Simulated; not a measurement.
# Run report: InP, geometry relaxation (part 3 of 3)

Continued. System: InP (slab, 16 atoms in the cell). Method: DFT PBE+D3(BJ), scalar-relativistic, plane waves, PAW, no spin polarisation; cutoff 420 eV, 2×3×1 k-mesh, Gaussian smearing of 0.05 eV. The structure derives from an entry of the Crystallography Open Database. The input holds or restrains some coordinates. It belongs to a series of runs on one base structure; here: clean slab, lower planes held.

Geometry of the input (Å; fractional positions):
```
8.3348  0.0000  0.0000
0.0000  5.8936  0.0000
0.0000  0.0000  22.2511
In 0.2500  0.5000  0.3595
In 0.7500  0.5000  0.3595
P  0.5000  0.2500  0.3595
P  0.0000  0.2500  0.3595
In 0.5000  0.0000  0.4532
In 0.0000  0.0000  0.4532
P  0.7500  0.7500  0.4532
P  0.2500  0.7500  0.4532
In 0.7500  0.5000  0.5468
In 0.2500  0.5000  0.5468
P  0.0000  0.2500  0.5468
P  0.5000  0.2500  0.5468
In 0.0000  0.0000  0.6405
In 0.5000  0.0000  0.6405
P  0.2500  0.7500  0.6405
P  0.7500  0.7500  0.6405
```

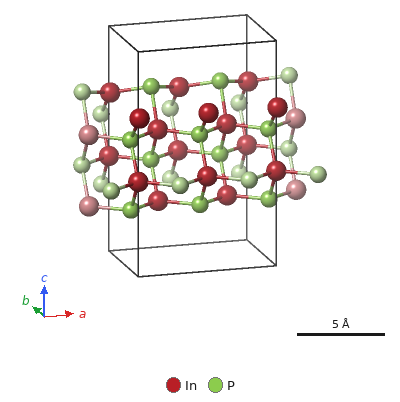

The geometry at step 3 of the log (ball-and-stick view of the cell of the calculation, with the vacuum cut short, seen slightly off an axis; neighbours outside the cell are drawn fainter).

### Output, continued
```
  k-point 1: bands = ["-14.9381", "-14.9143", "-14.8685", "-14.8613", "-14.8520", "-14.8455", "-14.8448", "-14.8334", "-14.8051", "-14.7881", "-14.7773", "-14.7644", "-14.7640", "-14.7626", "-14.7432", "-14.7259", "-14.7099", "-14.7082", "-14.7009", "-14.6737", "-14.6625", "-14.6612", "-14.6470", "-14.6420", "-14.6339", "-14.6336", "-14.6271", "-14.6073", "-14.6004", "-14.5858", "-14.5845", "-14.5788", "-14.5714", "-14.5633", "-14.5540", "-14.5429", "-14.4989", "-14.4794", "-14.4771", "-14.4528", "-11.1746", "-10.4439", "-10.1764", "-10.0444", "-9.9927", "-9.8200", "-9.4152", "-9.1757", "-6.0300", "-5.8321", "-5.7213", "-5.6223", "-5.6055", "-5.2852", "-4.4252", "-3.3464", "-3.0546", "-2.9876", "-2.7798", "-2.5867", "-2.3042", "-2.1337", "-2.0846", "-1.9005", "-1.8640", "-1.5815", "-1.4019", "-1.2338", "-1.2154", "-1.0220", "-0.7637", "-0.6384", "0.3561", "0.4245", "1.2200", "1.2980", "1.4637", "1.9981", "2.2019", "2.2395", "2.3928", "2.6816", "2.7689", "3.2016", "3.2514", "3.7715", "3.8161", "3.9473"]
  k-point 2: bands = ["-14.9246", "-14.9246", "-14.8663", "-14.8663", "-14.8587", "-14.8587", "-14.8290", "-14.8290", "-14.8004", "-14.8004", "-14.7863", "-14.7863", "-14.7639", "-14.7639", "-14.7244", "-14.7244", "-14.7080", "-14.7080", "-14.6711", "-14.6711", "-14.6604", "-14.6604", "-14.6481", "-14.6481", "-14.6382", "-14.6382", "-14.6034", "-14.6034", "-14.5865", "-14.5865", "-14.5803", "-14.5803", "-14.5639", "-14.5639", "-14.5610", "-14.5610", "-14.4907", "-14.4907", "-14.4671", "-14.4671", "-11.1119", "-11.1119", "-10.2388", "-10.2388", "-9.5247", "-9.5247", "-9.3037", "-9.3037", "-5.9263", "-5.9263", "-5.4585", "-5.4585", "-4.4636", "-4.4636", "-3.5240", "-3.5240", "-3.3961", "-3.3961", "-2.9154", "-2.9154", "-2.8112", "-2.8112", "-2.5696", "-2.5696", "-1.9508", "-1.9508", "-1.8160", "-1.8160", "-1.3092", "-1.3092", "-0.7221", "-0.7221", "0.5392", "0.5392", "1.5624", "1.5624", "2.0079", "2.0079", "2.5264", "2.5264", "2.8020", "2.8020", "3.0336", "3.0336", "3.5245", "3.5245", "3.8121", "3.8121"]
  k-point 3: bands = ["-14.9229", "-14.9229", "-14.8587", "-14.8587", "-14.8494", "-14.8494", "-14.8306", "-14.8306", "-14.7894", "-14.7894", "-14.7842", "-14.7842", "-14.7672", "-14.7672", "-14.7276", "-14.7276", "-14.7120", "-14.7120", "-14.6752", "-14.6752", "-14.6608", "-14.6608", "-14.6528", "-14.6528", "-14.6417", "-14.6417", "-14.6127", "-14.6127", "-14.5939", "-14.5939", "-14.5834", "-14.5834", "-14.5712", "-14.5712", "-14.5547", "-14.5547", "-14.4897", "-14.4897", "-14.4668", "-14.4668", "-10.7820", "-10.7820", "-10.1367", "-10.1367", "-9.8673", "-9.8673", "-9.5165", "-9.5165", "-5.6371", "-5.6371", "-5.4346", "-5.4346", "-4.8381", "-4.8381", "-4.3305", "-4.3305", "-3.1831", "-3.1831", "-3.0718", "-3.0718", "-2.5128", "-2.5128", "-2.1561", "-2.1561", "-1.9469", "-1.9469", "-1.6071", "-1.6071", "-1.2041", "-1.2041", "-0.6368", "-0.6368", "0.4994", "0.4994", "1.6166", "1.6166", "2.1138", "2.1138", "2.6032", "2.6032", "3.0457", "3.0457", "3.6699", "3.6699", "3.8917", "3.8917", "4.2100", "4.2100"]
--- Relaxed structure (5 steps of the walk, 5 accepted, 0 SCFs on fresh bases) ---
  F+E_penalty+E_count = -50830.62242408 eV   max|allowed force component| = 1.274e-2 eV/Å
  atoms:
    - { symbol: In, position: [0.25000000000000006, 0.5, 0.35953286810000007] }
    - { symbol: In, position: [0.7500000000000001, 0.5, 0.35953286810000007] }
    - { symbol: P, position: [0.5000000000000001, 0.25, 0.35953286810000007] }
    - { symbol: P, position: [0.0, 0.25, 0.35953286810000007] }
    - { symbol: In, position: [0.5000000000000001, 0.0, 0.45317762270000006] }
    - { symbol: In, position: [0.0, 0.0, 0.45317762270000006] }
    - { symbol: P, position: [0.7500000000000001, 0.75, 0.45317762270000006] }
    - { symbol: P, position: [0.25000000000000006, 0.75, 0.45317762270000006] }
    - { symbol: In, position: [0.7500000000000001, 0.503713431777764, 0.5516058029577176] }
    - { symbol: In, position: [0.25000000000000006, 0.503713431777764, 0.5516058029577176] }
    - { symbol: P, position: [4.621422198979755e-35, 0.254937606047361, 0.5475314605043484] }
    - { symbol: P, position: [0.5000000000000001, 0.254937606047361, 0.5475314605043484] }
    - { symbol: In, position: [4.6033697685149906e-35, -0.061155469617196756, 0.623481570373972] }
    - { symbol: In, position: [0.5000000000000001, -0.061155469617196756, 0.623481570373972] }
    - { symbol: P, position: [0.25000000000000006, 0.722308345721508, 0.651747944827901] }
    - { symbol: P, position: [0.7500000000000001, 0.722308345721508, 0.651747944827901] }
```

### Trajectory as extended XYZ (Å, eV, eV/Å), 5 frames, from step=1 to step=5
```
16
Lattice="8.3348 0.0000 0.0000 0.0000 5.8936 0.0000 0.0000 0.0000 22.2511" Properties=species:S:1:pos:R:3:forces:R:3 step=1 energy=-50829.63513
In    2.0837    2.9468    8.0000    0.0000  -0.8309   1.0033
In    6.2511    2.9468    8.0000    0.0000  -0.8309   1.0033
P     4.1674    1.4734    8.0000    0.0000   0.2010  -0.9985
P     0.0000    1.4734    8.0000    0.0000   0.2010  -0.9985
In    4.1674    0.0000   10.0837    0.0000   0.1001  -0.0299
In    0.0000    0.0000   10.0837    0.0000   0.1001  -0.0299
P     6.2511    4.4202   10.0837    0.0000   0.5296  -0.4361
P     2.0837    4.4202   10.0837    0.0000   0.5296  -0.4361
In    6.2511    2.9468   12.1674    0.0000   0.1002   0.0298
In    2.0837    2.9468   12.1674    0.0000   0.1002   0.0298
P     0.0000    1.4734   12.1674    0.0000   0.5296   0.4366
P     4.1674    1.4734   12.1674    0.0000   0.5296   0.4366
In    0.0000    0.0000   14.2511    0.0000  -0.8307  -1.0032
In    4.1674    0.0000   14.2511    0.0000  -0.8307  -1.0032
P     2.0837    4.4202   14.2511    0.0000   0.2009   0.9985
P     6.2511    4.4202   14.2511    0.0000   0.2009   0.9985
16
Lattice="8.3348 0.0000 0.0000 0.0000 5.8936 0.0000 0.0000 0.0000 22.2511" Properties=species:S:1:pos:R:3:forces:R:3 step=2 energy=-50830.31491
In    2.0837    2.9468    8.0000    0.0000  -0.9196   1.0335
In    6.2511    2.9468    8.0000    0.0000  -0.9196   1.0335
P     4.1674    1.4734    8.0000    0.0000   0.2376  -1.0710
P     0.0000    1.4734    8.0000    0.0000   0.2376  -1.0710
In    4.1674    0.0000   10.0837    0.0000   0.3753   0.2123
In    0.0000    0.0000   10.0837    0.0000   0.3753   0.2123
P     6.2511    4.4202   10.0837    0.0000   0.5735  -0.3378
P     2.0837    4.4202   10.0837    0.0000   0.5735  -0.3378
In    6.2511    2.9973   12.2068    0.0000   0.1419   0.2747
In    2.0837    2.9973   12.2068    0.0000   0.1419   0.2747
P     0.0000    1.5423   12.1888    0.0000   0.0085   0.0934
P     4.1674    1.5423   12.1888    0.0000   0.0085   0.0934
In    0.0000   -0.1264   14.1027    0.0000  -0.3588  -0.6442
In    4.1674   -0.1264   14.1027    0.0000  -0.3588  -0.6442
P     2.0837    4.3796   14.3976    0.0000  -0.0583   0.4395
P     6.2511    4.3796   14.3976    0.0000  -0.0583   0.4395
16
Lattice="8.3348 0.0000 0.0000 0.0000 5.8936 0.0000 0.0000 0.0000 22.2511" Properties=species:S:1:pos:R:3:forces:R:3 step=3 energy=-50830.58490
In    2.0837    2.9468    8.0000    0.0000  -0.9698   1.0545
In    6.2511    2.9468    8.0000    0.0000  -0.9698   1.0545
P     4.1674    1.4734    8.0000    0.0000   0.2606  -1.1198
P     0.0000    1.4734    8.0000    0.0000   0.2606  -1.1198
In    4.1674    0.0000   10.0837    0.0000   0.4538   0.2005
In    0.0000    0.0000   10.0837    0.0000   0.4538   0.2005
P     6.2511    4.4202   10.0837    0.0000   0.4905  -0.1575
P     2.0837    4.4202   10.0837    0.0000   0.4905  -0.1575
In    6.2511    3.0215   12.2616    0.0000  -0.0160   0.1817
In    2.0837    3.0215   12.2616    0.0000  -0.0160   0.1817
P     0.0000    1.5521   12.1830    0.0000  -0.0621  -0.0271
P     4.1674    1.5521   12.1830    0.0000  -0.0621  -0.0271
In    0.0000   -0.2457   13.9487    0.0000  -0.1468  -0.1771
In    4.1674   -0.2457   13.9487    0.0000  -0.1468  -0.1771
P     2.0837    4.3283   14.4953    0.0000  -0.0098   0.0450
P     6.2511    4.3283   14.4953    0.0000  -0.0098   0.0450
16
Lattice="8.3348 0.0000 0.0000 0.0000 5.8936 0.0000 0.0000 0.0000 22.2511" Properties=species:S:1:pos:R:3:forces:R:3 step=4 energy=-50830.62152
In    2.0837    2.9468    8.0000    0.0000  -0.9667   1.0750
In    6.2511    2.9468    8.0000    0.0000  -0.9667   1.0750
P     4.1674    1.4734    8.0000    0.0000   0.2534  -1.1285
P     0.0000    1.4734    8.0000    0.0000   0.2534  -1.1285
In    4.1674    0.0000   10.0837    0.0000   0.3729   0.0762
In    0.0000    0.0000   10.0837    0.0000   0.3729   0.0762
P     6.2511    4.4202   10.0837    0.0000   0.3311   0.0094
P     2.0837    4.4202   10.0837    0.0000   0.3311   0.0094
In    6.2511    2.9719   12.2868    0.0000   0.0016  -0.0607
In    2.0837    2.9719   12.2868    0.0000   0.0016  -0.0607
P     0.0000    1.5052   12.1826    0.0000   0.0051   0.0131
P     4.1674    1.5052   12.1826    0.0000   0.0051   0.0131
In    0.0000   -0.3585   13.8711    0.0000   0.0102   0.0081
In    4.1674   -0.3585   13.8711    0.0000   0.0102   0.0081
P     2.0837    4.2647   14.5095    0.0000  -0.0074   0.0073
P     6.2511    4.2647   14.5095    0.0000  -0.0074   0.0073
16
Lattice="8.3348 0.0000 0.0000 0.0000 5.8936 0.0000 0.0000 0.0000 22.2511" Properties=species:S:1:pos:R:3:forces:R:3 step=5 energy=-50830.62242
In    2.0837    2.9468    8.0000    0.0000  -0.9663   1.0749
In    6.2511    2.9468    8.0000    0.0000  -0.9663   1.0749
P     4.1674    1.4734    8.0000    0.0000   0.2505  -1.1281
P     0.0000    1.4734    8.0000    0.0000   0.2505  -1.1281
In    4.1674    0.0000   10.0837    0.0000   0.3722   0.0810
In    0.0000    0.0000   10.0837    0.0000   0.3722   0.0810
P     6.2511    4.4202   10.0837    0.0000   0.3431  -0.0274
P     2.0837    4.4202   10.0837    0.0000   0.3431  -0.0274
In    6.2511    2.9687   12.2738    0.0000   0.0046  -0.0127
In    2.0837    2.9687   12.2738    0.0000   0.0046  -0.0127
P     0.0000    1.5025   12.1832    0.0000   0.0021   0.0059
P     4.1674    1.5025   12.1832    0.0000   0.0021   0.0059
In    0.0000   -0.3604   13.8731    0.0000  -0.0086   0.0025
In    4.1674   -0.3604   13.8731    0.0000  -0.0086   0.0025
P     2.0837    4.2570   14.5021    0.0000   0.0023   0.0040
P     6.2511    4.2570   14.5021    0.0000   0.0023   0.0040
```

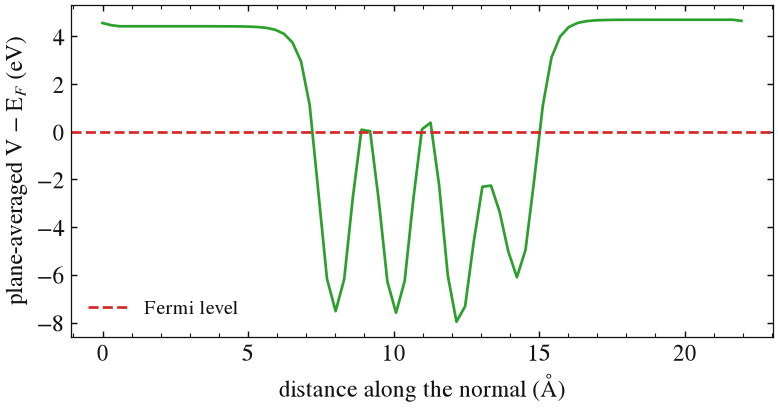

Plane average of the electrostatic potential energy of an electron across the cell, from the Fermi level. The vacuum level lies 4.70 eV above the Fermi level on the upper side and 4.43 eV on the lower.

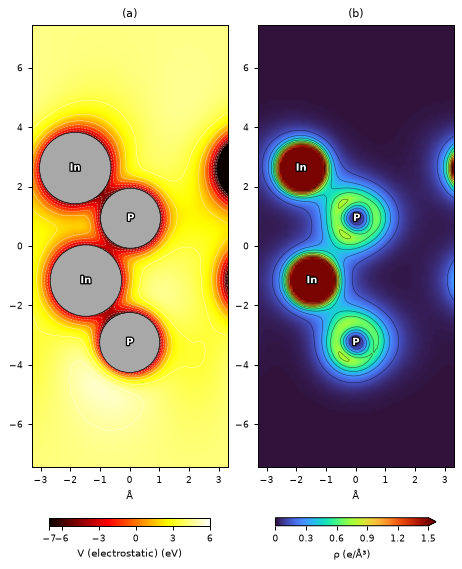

(a) electrostatic potential (local pseudopotential plus Hartree) felt by an electron; (b) valence pseudo-density on the (100) plane of the calculation cell, a cut from vacuum to vacuum. Grey discs, where drawn, cover atomic cores. Atoms in the plane: P and In. In–P (2.52 Å): ρ at the midpoint is about 0.47 e/Å³. In–P (2.55 Å): ρ is about 0.42 e/Å³ halfway. The density dies away to nearly zero in the vacuum. The fields are those of the smooth PAW valence density.

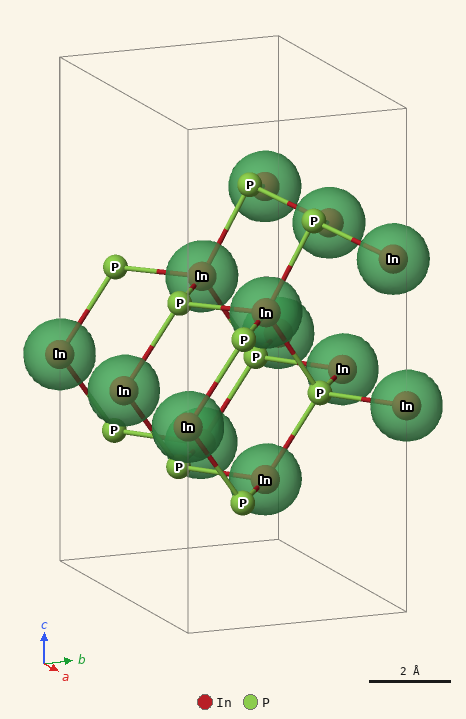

Isosurface of the valence pseudo-density at 0.8 e/Å³ (green), seen slightly off an axis. Sticks mark near contacts. At this value the density breaks into separate islands; it holds about 50 % of the electrons treated as valence (semicore included). It is pinched off along the In–P (2.52 Å), In–P (2.57 Å) and In–P (2.63 Å) contacts. On the grid the lowest density along these lines, outside the cores, is 0.47 e/Å³ (In–P, 2.52 Å), 0.42 e/Å³ (In–P, 2.57 Å) and 0.38 e/Å³ (In–P, 2.63 Å).

### Key numbers

```tsv
quantity	value
outcome	converged under the restraints of the input
electrons treated	144
free energy	−50830.6224 eV
vacuum level above the Fermi level, top face	4.70 eV
vacuum level above the Fermi level, bottom face	4.43 eV
Fermi energy	−0.192 eV
gap on the k-point mesh	0.74 eV
final volume	1093.01 Å³
vacuum level above the Fermi level (upper face)	4.70 eV
largest force (length of the vector) at the end, held atoms and coordinates included	1.445 eV/Å
wall time	49 s (CPU time 2.6 min)
peak memory	1.8 GiB
```

Warnings of the run: the exchange-correlation potential is rough where the density is thin.
